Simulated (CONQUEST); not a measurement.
## Density-of-states run of Nb$_{2}$N

Nb$_{2}$N (C2/m, 6 atoms in the cell), computed with Kohn-Sham DFT of a periodic cell, BP86, PseudoDojo NC PBE, no spin polarisation (CONQUEST 1.3).

The structure derives from a Materials Project entry. It belongs to a series of runs on one base structure; here: edges of the box strained at random at fixed volume.

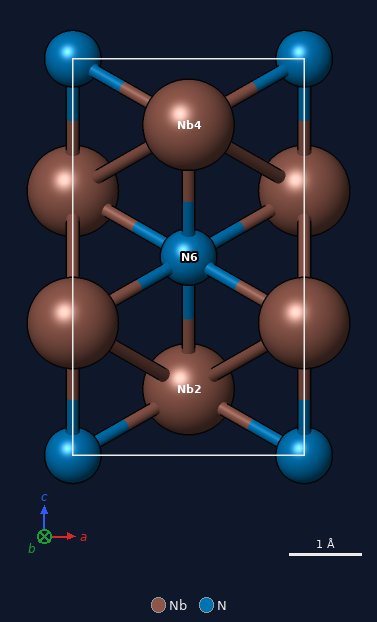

Fig. 1: The structure as given in the input (ball-and-stick view of the cell of the calculation, along the b axis; atoms are numbered from 1 in the order of the input).

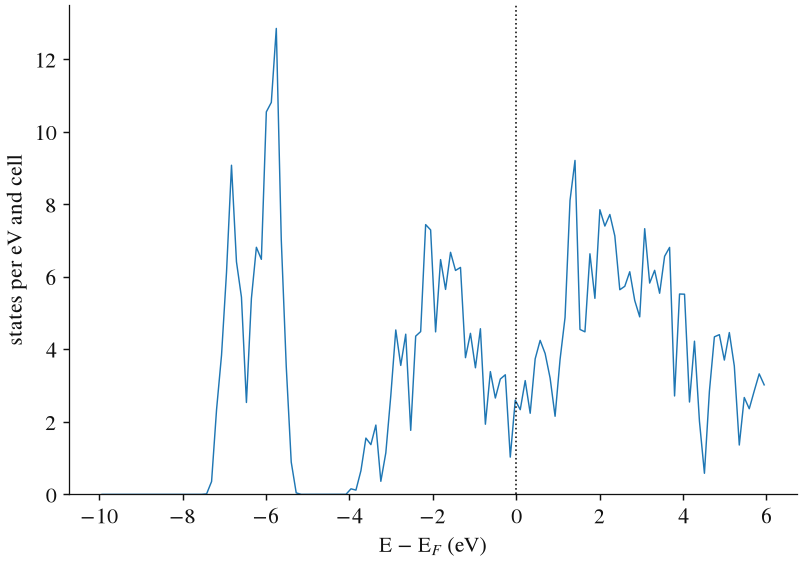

Fig. 2: Density of states from the levels on the mesh of the run, whose fine structure reflects that mesh, with energies from the Fermi level of the run. At the top of the window the curve may fall because the computed bands end.

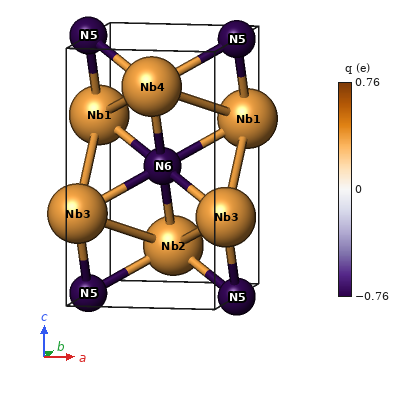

Fig. 3: Mulliken charges, as the colour of each atom (ball-and-stick view of the cell of the calculation, seen slightly off an axis; atoms are numbered from 1 in the order of the input). By element: Nb +0.36 and N −0.73 e.

The input and output of the run follow.

**The input**
```
IO.Title Nb2N
IO.Coordinates coords.dat
IO.FractionalAtomicCoords T
IO.Iprint 2
IO.Iprint_init 1
General.NumberOfSpecies 2
General.PseudopotentialType hamann
General.FunctionalType -106132
General.DifferentFunctional T
AtomMove.TypeOfRun static
AtomMove.FullStress T
Grid.GridCutoff 150
DM.SolutionMethod diagon
Diag.MPMesh T
Diag.GammaCentred T
Diag.MPMeshX 5
Diag.MPMeshY 4
Diag.MPMeshZ 3
Diag.kT 0.00367493
minE.SCTolerance 1e-6
Diag.SmearingType 1
Diag.MPOrder 2
SC.MaxIters 100
IO.AtomChargeOutput T
IO.writeDOS T
IO.write_proj_DOS T
%block ChemicalSpeciesLabel
1 92.910 Nb
2 14.010 N
%endblock
```

Run as:
```bash
Conquest, then PostProcessCQ with the Process lines added to Conquest_input
```

**Log**
```
Simulation cell dimensions:     6.0864 a0 x     8.9143 a0 x    10.4308 a0

      Atomic coordinates (a0)
         Atom         X         Y         Z  Species
            1    0.0000    6.6641    6.9539        1
            2    3.0432    6.6641    1.7385        1
            3    0.0000    2.2501    3.4769        1
            4    3.0432    2.2501    8.6923        1
            5    0.0000    4.4571    0.0000        2
            6    3.0432    4.4571    5.2154        2

         Monkhorst-Pack mesh:   5 x   4 x   3 gamma-centred
        This calculation includes non-local pseudopotentials,
         with a maximum core radius of      8.30698119

    Job title: Nb2N
    Job to be run: static calculation

    Ground state search:
      Support functions represented with PAO basis
      1:1 PAO to SF mapping
      Non-spin-polarised electrons
      Solving for the K matrix using diagonalisation
      Using order  2 Methfessel-Paxton smearing

    Integration grid size:     36 x   60 x   60

    Integration grid spacing:  0.169 a0 x 0.149 a0 x 0.174 a0

    Number of species:  2
    --------------------------------------------------------
    |   #  mass (au)  Charge (e)  SF Rad (a0)  NSF  Label  |
    --------------------------------------------------------
    |   1     92.910      13.000        8.518   13  Nb     |
    |   2     14.010       5.000        5.737    9  N      |
    --------------------------------------------------------
          SCF tolerance:                 0.00000100
          SCF iterations:               100

    LibXC version:  6. 2. 2
    Using the GGA functional Becke 88
    Using the GGA functional Perdew 86

           radial cut-off to be used is taken to be max PAO cut-off radius for this species:    8.306981

           greatest ang. mom. for making density from PAOs:  2

           radial cut-off to be used is taken to be max PAO cut-off radius for this species:    5.483972

           greatest ang. mom. for making density from PAOs:  2
    Minimum blocs/proc is     2025. Maximum blocs/proc is     2025
    set_atom_dens: In set_atomic_density, electrons :      62.000000000000
 matrix_size & matrix_size_padH =           70          70

    Screened ion int: energy:    -198.088425235492 Ha

    new_SC_potl: Starting.  Tolerance:  0.10000E-05

    PulayMixSC: Starting Pulay mixing, A_up =  0.500 A_dn =  0.500
    PulayMixSC: Spin non-polarised calculation.
          Harris-Foulkes Energy            :      -270.560923904019546 Ha
          GroundState Energy (kT --> 0)    :      -270.560887836258871 Ha
          Free Energy (E-TS)               :      -270.560875813671998 Ha
          DFT Total Energy                 :      -269.754304050915721 Ha
          Total number of electrons        :        62.000000000001613
    PulayMixSC: Pulay iteration     1 residual:              0.62317E-02
          Harris-Foulkes Energy            :      -270.489221460196063 Ha
          GroundState Energy (kT --> 0)    :      -270.489189220627850 Ha
          Free Energy (E-TS)               :      -270.489178474105074 Ha
          DFT Total Energy                 :      -269.642364183257143 Ha
          Total number of electrons        :        62.000019181166316
    PulayMixSC: Pulay iteration     2 residual:              0.60959E-02
          Harris-Foulkes Energy            :      -270.305059218616464 Ha
          GroundState Energy (kT --> 0)    :      -270.305128727163492 Ha
          Free Energy (E-TS)               :      -270.305151896679206 Ha
          DFT Total Energy                 :      -270.283615024888036 Ha
          Total number of electrons        :        62.000023759044041
    PulayMixSC: Pulay iteration     3 residual:              0.97542E-03
          Harris-Foulkes Energy            :      -270.299896649064010 Ha
          GroundState Energy (kT --> 0)    :      -270.299985715687001 Ha
          Free Energy (E-TS)               :      -270.300015404561293 Ha
          DFT Total Energy                 :      -270.291125133298067 Ha
          Total number of electrons        :        62.000037490255210
    PulayMixSC: Pulay iteration     4 residual:              0.68945E-03
          Harris-Foulkes Energy            :      -270.297874855124519 Ha
          GroundState Energy (kT --> 0)    :      -270.297964904039304 Ha
          Free Energy (E-TS)               :      -270.297994920344195 Ha
          DFT Total Energy                 :      -270.297851825837881 Ha
          Total number of electrons        :        62.000042479307865
    PulayMixSC: Pulay iteration     5 residual:              0.49995E-04
          Harris-Foulkes Energy            :      -270.297863403145357 Ha
          GroundState Energy (kT --> 0)    :      -270.297952461476427 Ha
          Free Energy (E-TS)               :      -270.297982147586822 Ha
          DFT Total Energy                 :      -270.297854474178394 Ha
          Total number of electrons        :        62.000043831890899
    PulayMixSC: Pulay iteration     6 residual:              0.19080E-04
          Harris-Foulkes Energy            :      -270.297861066696782 Ha
          GroundState Energy (kT --> 0)    :      -270.297950338309931 Ha
          Free Energy (E-TS)               :      -270.297980095514276 Ha
          DFT Total Energy                 :      -270.297861005785535 Ha
          Total number of electrons        :        62.000044924441916
    PulayMixSC: Pulay iteration     7 residual:              0.14864E-05
          Harris-Foulkes Energy            :      -270.297861089252478 Ha
          GroundState Energy (kT --> 0)    :      -270.297950318532969 Ha
          Free Energy (E-TS)               :      -270.297980061626447 Ha
          DFT Total Energy                 :      -270.297861082614986 Ha
          Total number of electrons        :        62.000045464337319
    PulayMixSC: Pulay iteration     8 residual:              0.60054E-06
    PulayMixSC: Reached SCF tolerance of  0.60054E-06 after      8 iterations
      | Number of electrons      =        62.000045
      |* band energy as 2Tr[K.H] =       -62.838436825512225 Ha
      |  screened ion-ion energy =      -198.088425235491911 Ha
      |  Ha correction           =         2.876386144341742 Ha
      |  XC correction           =       -12.247419929824842 Ha
      | GS Energy with kT -> 0   =      -270.297950318532969 Ha
      | Free Energy as E-TS      =      -270.297980061626447 Ha
      |* Harris-Foulkes energy   =      -270.297861089252478 Ha
      |* DFT total energy        =      -270.297861082614986 Ha
      |  estimated accuracy      =        -0.000000006637492 Ha
    get_E_and_F: Change in energy during last step of electronic optimisation: -0.22556E-07

    BIBLIOGRAPHY: Please consider citing the following references in the conquest.bib file

    CONQUEST:         Bowler2002pt, Miyazaki2004, Nakata2020
    Basis:            Bowler2019
    DM:               Bowler:2006xr
    Pseudopotentials: Hamann2013, Bowler2019
    XC references from LibXC:

    Warnings written to file Conquest_warnings; please check
```

**File coords.dat**
```
    6.0863845488     0.0000000000     0.0000000000
    0.0000000000     8.9142727669     0.0000000000
    0.0000000000     0.0000000000    10.4307949894
6
  0.0000000000   0.7475800000   0.6666666670 1 T T T
  0.5000000000   0.7475800000   0.1666666670 1 T T T
  0.0000000000   0.2524200000   0.3333333330 1 T T T
  0.5000000000   0.2524200000   0.8333333330 1 T T T
  0.0000000000   0.5000000000   0.0000000000 2 T T T
  0.5000000000   0.5000000000   0.5000000000 2 T T T
```

**File PostProcessCQ.log**
```
CONQUEST charge density conversion and STM image simulation

D. R. Bowler (UCL) and A. Nakata (NIMS)

  Creating projected density of states (pDOS); also generating DOS

  Calculating density of states (DOS)
    Reading k-points from eigenvalues file, not setting from input file
    Fermi level:     -0.20291 Ha   (=    -5.522 eV)
  Reading bands between   -0.100E+13Ha and    0.100E+13Ha
  Bands     1 to    70 were written out by CONQUEST
  DOS lower limit set by user:     -1.00290 Ha
  DOS upper limit set by user:      0.29710 Ha
  Sigma set by user:     0.002000 Ha
  Dividing DOS into   301 bins of width     0.004387 Ha
 iDOS_low is    15.999999996800032
  DOS between      -1.011 Ha and Ef integrates to       29.965 electrons
  DOS between      -1.011 Ha and       0.305 Ha integrates to       68.552 electrons

  Calculating projected density of states (DOS)
    Resolving in l
    Producing pDOS for all atoms in cell
  Opening block file: hilbert_make_blk.dat
  Original run on        1 processors
  Results of integrating pDOS between      -1.011 and       0.305 Ha (electrons per atom).
       Atom       Total        l=0        l=1        l=2
          1       4.684      0.534      0.368      3.782
          2       4.684      0.534      0.368      3.782
          3       4.684      0.534      0.368      3.782
          4       4.684      0.534      0.368      3.782
          5       5.615      1.643      3.861      0.110
          6       5.615      1.643      3.861      0.110
  Integrated pDOS:      29.965 electrons
```

**Summary**

| quantity | value |
| --- | --- |
| outcome | converged |
| space group (tolerance 0.01 Å) | C2/m (12) |
| electrons treated | 62 |
| free energy | −7355.1827 eV |
| Fermi energy of the self-consistent step | −5.522 eV |
| gap on the k-point mesh | none (metallic) |
| hardware | 1 thread of Intel Xeon (Granite Rapids), 16 GiB of memory available, shared host |
| wall time | 55 s |
| peak memory | 0.99 GiB |

**Remarks**

Further notes kept with the run: read_and_write: Functional in input file differs to pseudopotential but proceeding: -106132 101. Points of doubt noted for this run: potential of other functional; small atomic basis.
